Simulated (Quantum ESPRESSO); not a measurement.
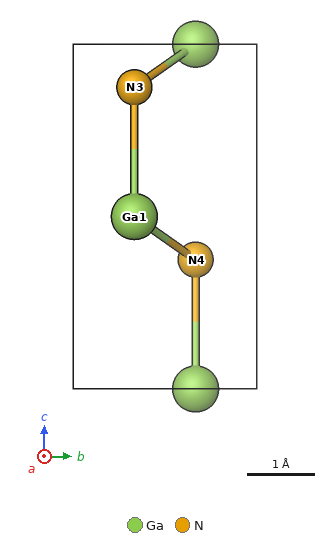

*The structure (ball-and-stick view of the cell of the calculation, along the a axis; atoms are numbered from 1 in the order of the input).*

Near neighbours in the crystal (not all of them lie inside the picture): Ga has 4 N at 1.94 to 1.95 Å; N has 4 Ga at 1.94 to 1.95 Å.

## Single-point calculation of GaN

System: GaN (P6₃mc, 4 atoms in the cell).
Method: Kohn-Sham DFT of a periodic cell, PBE, unnamed-code NC SR PBE, no spin polarisation (Quantum ESPRESSO 7.5).

The structure derives from an entry of the Crystallography Open Database.

Output
```
This program is part of the open-source Quantum ESPRESSO suite
     for quantum simulation of materials; please cite
         "P. Giannozzi et al., J. Phys.:Condens. Matter 21 395502 (2009);
         "P. Giannozzi et al., J. Phys.:Condens. Matter 29 465901 (2017);
         "P. Giannozzi et al., J. Chem. Phys. 152 154105 (2020);
          URL
     in publications or presentations arising from this work. More details at

     Message from routine setup:
     using ibrav=0 with symmetry is DISCOURAGED, use correct ibrav instead

     G-vector sticks info
     --------------------
     sticks:   dense  smooth     PW     G-vecs:    dense   smooth      PW
     Sum         913     913    253                35867    35867    5359

     Using Slab Decomposition

     bravais-lattice index     =            0
     lattice parameter (alat)  =       6.0093  a.u.
     unit-cell volume          =     305.3064 (a.u.)^3
     number of atoms/cell      =            4
     number of atomic types    =            2
     number of electrons       =        36.00
     number of Kohn-Sham states=           26
     kinetic-energy cutoff     =      91.0000  Ry
     charge density cutoff     =     364.0000  Ry
     scf convergence threshold =      8.0E-10
     mixing beta               =       0.5000
     number of iterations used =            8  plain     mixing
     Exchange-correlation= PBE
                           (   1   4   3   4   0   0   0)

     celldm(1)=   6.009329  celldm(2)=   0.000000  celldm(3)=   0.000000
     celldm(4)=   0.000000  celldm(5)=   0.000000  celldm(6)=   0.000000

     crystal axes: (cart. coord. in units of alat)
               a(1) = (   1.000000   0.000000   0.000000 )
               a(2) = (  -0.500000   0.866025   0.000000 )
               a(3) = (   0.000000   0.000000   1.624528 )

     reciprocal axes: (cart. coord. in units 2 pi/alat)
               b(1) = (  1.000000  0.577350 -0.000000 )
               b(2) = (  0.000000  1.154701  0.000000 )
               b(3) = (  0.000000 -0.000000  0.615563 )

     PseudoPot. # 1 for Ga read from file:
     Ga.upf
     Pseudo is Norm-conserving + core correction, Zval = 13.0
    unnamed make-channels, of a published file: Generated using ONCVPSP code by D. R.
     Using radial grid of 1902 points,  6 beta functions with:
                l(1) =   0
                l(2) =   0
                l(3) =   1
                l(4) =   1
                l(5) =   2
                l(6) =   2

     PseudoPot. # 2 for N  read from file:
     N.upf
     Pseudo is Norm-conserving + core correction, Zval =  5.0
    unnamed make-channels, of a published file: Generated using ONCVPSP code by D. R.
     Using radial grid of 1058 points,  4 beta functions with:
                l(1) =   0
                l(2) =   0
                l(3) =   1
                l(4) =   1

     atomic species   valence    mass     pseudopotential
     Ga               13.00    69.72300     Ga( 1.00)
     N                 5.00    14.00700     N ( 1.00)

     12 Sym. Ops. (no inversion) found ( 6 have fractional translation)

   Cartesian axes

     site n.     atom                  positions (alat units)
         1        Ga     tau(   1) = (   0.5000000   0.2886751   0.8122642  )
         2        Ga     tau(   2) = (  -0.0000000   0.5773503   0.0000000  )
         3        N      tau(   3) = (   0.5000000   0.2886751   1.4214623  )
         4        N      tau(   4) = (  -0.0000000   0.5773503   0.6091981  )

     number of k points=     2  Gaussian smearing, width (Ry)=  0.0037
                       cart. coord. in units 2pi/alat
        k(    1) = (   0.0000000   0.0000000   0.0000000), wk =   0.5000000
        k(    2) = (   0.0000000  -0.5773503   0.0000000), wk =   1.5000000

     Dense  grid:    35867 G-vectors     FFT dimensions: (  40,  40,  60)

     Initial potential from superposition of free atoms

     starting charge      35.9946, renormalised to      36.0000
     Starting wfcs are   26 randomized atomic wfcs

     Self-consistent Calculation

     iteration #  1     ecut=    91.00 Ry     beta= 0.50
     Davidson diagonalization with overlap
     ethr =  1.00E-02,  avg # of iterations =  4.0

     total energy              =    -348.83574658 Ry
     estimated scf accuracy    <       1.18259663 Ry

     iteration #  2     ecut=    91.00 Ry     beta= 0.50
     Davidson diagonalization with overlap
     ethr =  3.28E-03,  avg # of iterations =  2.0

     total energy              =    -349.19079549 Ry
     estimated scf accuracy    <       0.21207934 Ry

     iteration #  3     ecut=    91.00 Ry     beta= 0.50
     Davidson diagonalization with overlap
     ethr =  5.89E-04,  avg # of iterations =  2.0

     total energy              =    -349.22511754 Ry
     estimated scf accuracy    <       0.00857656 Ry

     iteration #  4     ecut=    91.00 Ry     beta= 0.50
     Davidson diagonalization with overlap
     ethr =  2.38E-05,  avg # of iterations =  5.5

     total energy              =    -349.22584949 Ry
     estimated scf accuracy    <       0.00140705 Ry

     iteration #  5     ecut=    91.00 Ry     beta= 0.50
     Davidson diagonalization with overlap
     ethr =  3.91E-06,  avg # of iterations =  2.0

     total energy              =    -349.22598615 Ry
     estimated scf accuracy    <       0.00005377 Ry

     iteration #  6     ecut=    91.00 Ry     beta= 0.50
     Davidson diagonalization with overlap
     ethr =  1.49E-07,  avg # of iterations =  3.0

     total energy              =    -349.22600589 Ry
     estimated scf accuracy    <       0.00000862 Ry

     iteration #  7     ecut=    91.00 Ry     beta= 0.50
     Davidson diagonalization with overlap
     ethr =  2.40E-08,  avg # of iterations =  2.0

     total energy              =    -349.22600717 Ry
     estimated scf accuracy    <       0.00000035 Ry

     iteration #  8     ecut=    91.00 Ry     beta= 0.50
     Davidson diagonalization with overlap
     ethr =  9.72E-10,  avg # of iterations =  3.0

     total energy              =    -349.22600724 Ry
     estimated scf accuracy    <       0.00000002 Ry

     iteration #  9     ecut=    91.00 Ry     beta= 0.50
     Davidson diagonalization with overlap
     ethr =  6.19E-11,  avg # of iterations =  3.5

     End of self-consistent calculation

          k = 0.0000 0.0000 0.0000 (  4499 PWs)   bands (ev):

    -5.0966  -4.2537  -2.8311  -2.8112  -2.8112  -2.7545  -2.7545  -2.5743
    -2.5743  -2.4702  -2.4702  -1.0691   3.7670   9.9564   9.9564  10.9474
    11.0413  11.0413  12.9293  15.1816  20.2460  20.7451  20.7451  21.6963
    22.6141  22.6141

          k = 0.0000-0.5774 0.0000 (  4498 PWs)   bands (ev):

    -4.2677  -4.1195  -2.7701  -2.7392  -2.6502  -2.6131  -2.5579  -2.5517
    -2.4870  -2.4493  -1.1998  -0.6009   4.4285   5.6366   6.6617   8.2039
     8.6940  10.0308  15.9324  16.5176  16.9970  19.6812  21.2126  21.3783
    23.4665  24.3397

     the Fermi energy is    11.5238 ev

!    total energy              =    -349.22600725 Ry
     estimated scf accuracy    <          2.9E-10 Ry
     smearing contrib. (-TS)   =      -0.00000000 Ry
     internal energy E=F+TS    =    -349.22600725 Ry

     The total energy is F=E-TS. E is the sum of the following terms:
     one-electron contribution =    -104.29389188 Ry
     hartree contribution      =      87.37672018 Ry
     xc contribution           =     -98.30188718 Ry
     ewald contribution        =    -234.00694837 Ry

     convergence has been achieved in   9 iterations

     Forces acting on atoms (cartesian axes, Ry/au):

     atom    1 type  1   force =     0.00000000    0.00000000   -0.00550474
     atom    2 type  1   force =     0.00000000    0.00000000   -0.00550474
     atom    3 type  2   force =     0.00000000    0.00000000    0.00550474
     atom    4 type  2   force =     0.00000000    0.00000000    0.00550474

     Total force =     0.011009     Total SCF correction =     0.000018

     Computing stress (Cartesian axis) and pressure

          total   stress  (Ry/bohr**3)                   (kbar)     P=       64.48
   0.00085404  -0.00000000   0.00000000          125.63       -0.00        0.00
  -0.00000000   0.00085404   0.00000000           -0.00      125.63        0.00
   0.00000000   0.00000000  -0.00039311            0.00        0.00      -57.83

=------------------------------------------------------------------------------=
   JOB DONE.
=------------------------------------------------------------------------------=
```

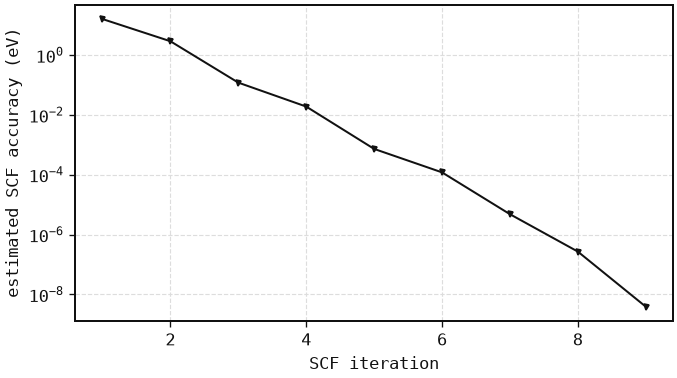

*Convergence of the self-consistent field: estimated SCF accuracy against the iteration.*

The field takes 9 iterations in all.

The run was set up as follows.

Input file
```
&CONTROL
  calculation = 'scf'
  prefix = 'pwscf'
  outdir = './tmp'
  pseudo_dir = './pseudo'
  tprnfor = .true.
  tstress = .true.
  disk_io = 'nowf'
/
&SYSTEM
  ibrav = 0
  nat = 4
  ntyp = 2
  ecutwfc = 91
  nbnd = 26
  occupations = 'smearing'
  smearing = 'gaussian'
  degauss = 0.00367493
/
&ELECTRONS
  conv_thr = 8d-10
  electron_maxstep = 120
  mixing_beta = 0.5
/
ATOMIC_SPECIES
Ga    69.7230 Ga.upf
N     14.0070 N.upf
CELL_PARAMETERS angstrom
   3.1800000000    0.0000000000    0.0000000000
  -1.5900000000    2.7539607840    0.0000000000
   0.0000000000    0.0000000000    5.1660000000
ATOMIC_POSITIONS crystal
Ga     0.6666666667    0.3333333333    0.5000000000
Ga     0.3333333333    0.6666666667    0.0000000000
N      0.6666666667    0.3333333333    0.8750000000
N      0.3333333333    0.6666666667    0.3750000000
K_POINTS automatic
2 2 1 0 0 0
```

Run as:
```bash
OMP_NUM_THREADS=1 pw.x -in pw.in > pw.out
```

Summary

| quantity | value |
| --- | --- |
| outcome | converged |
| space group (tolerance 0.01 Å) | P6₃mc (186) |
| electrons treated | 36 |
| free energy | −4751.4619 eV |
| Fermi energy | 11.524 eV |
| gap on the k-point mesh | 1.89 eV |
| pressure | 6.45 GPa |
| largest force (length of the vector) | 0.142 eV/Å |
| hardware | 1 thread of Arm Neoverse V2, 24 GiB of memory available, shared host |
| wall time | 3.3 s |
| peak memory | 0.07 GiB |

Notes

The settings depart from the standard set-up of this series, which can bear on the numbers. Points of doubt noted for this run: coarse mesh.
